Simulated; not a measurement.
System: BN, space group P6_3mc (No. 186).

Structure:
```
CELL_PARAMETERS angstrom
2.55394 0.00000 0.00000
-1.27697 2.21178 0.00000
0.00000 0.00000 4.22685
ATOMIC_POSITIONS crystal
B 0.66667 0.33333 0.99972
B 0.33333 0.66667 0.49972
N 0.66667 0.33333 0.62528
N 0.33333 0.66667 0.12528
```

Calculation: one atom of a crystal moved over a plane, all else fixed, by plane-wave density functional theory with PAW datasets, free energies less that of the undisturbed cell. Level: r2SCAN, no spin polarisation.

wave cutoff 500 eV; k mesh 12×12×6; occupations Gaussian; smearing width 0.05 eV; k shift (0, 0, 0) (mesh steps); start as given; moved atom 1; direction 1 (0, 1, 0) (Cartesian unit vector); direction 2 (0, 0, 1) (Cartesian unit vector).

What does the calculation give for the map of the energy change over displacement d2 and displacement d1? The grid: displacement d2 −0.45, −0.225, 0, 0.225, 0.45 Å; displacement d1 −0.45, −0.225, 0, 0.225, 0.45 Å.

At the origin the energy is lower than all eight neighbouring grid points, so a minimum lies at or close to the given structure. The energy change is least, 0.00 eV/cell, at displacement d2 of 0 Å and displacement d1 of 0 Å, and largest, 9.02 eV/cell, at displacement d2 of 0.45 Å and displacement d1 of −0.45 Å.

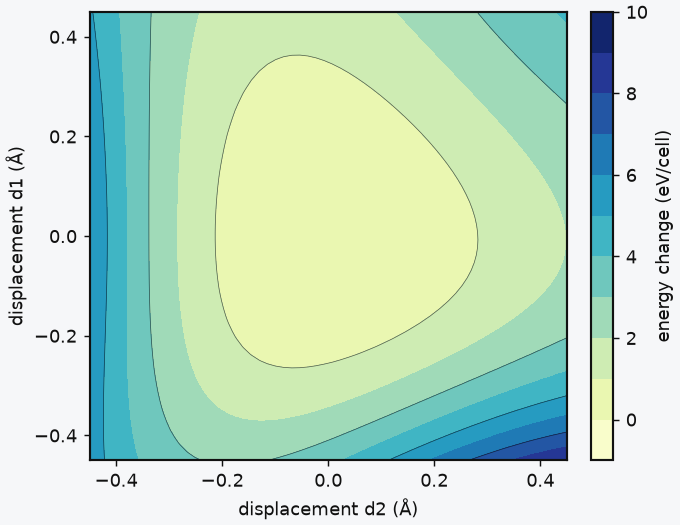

Keep in mind: atoms far too close at some points of the scan; gap closes along the scan on a mesh chosen for the insulator; reference crystal is not relaxed.

Cost: 23 of the runs behind this (r2SCAN single point; inputs of 4 atoms) needed 5.7 to 18 s of wall time each (median 13 s), on 1 to 2 threads of Arm Neoverse V2 or Intel Xeon at 2.5 GHz (Skylake/Cascade Lake). Launch command of the longest: `dft run input.yaml --threads 1 --pin off --max-ram 2560MiB --backend cpu --events-out ev --progress --plain --runs-dir out`. The hosts were shared, so the times are rough. The program was a development build.
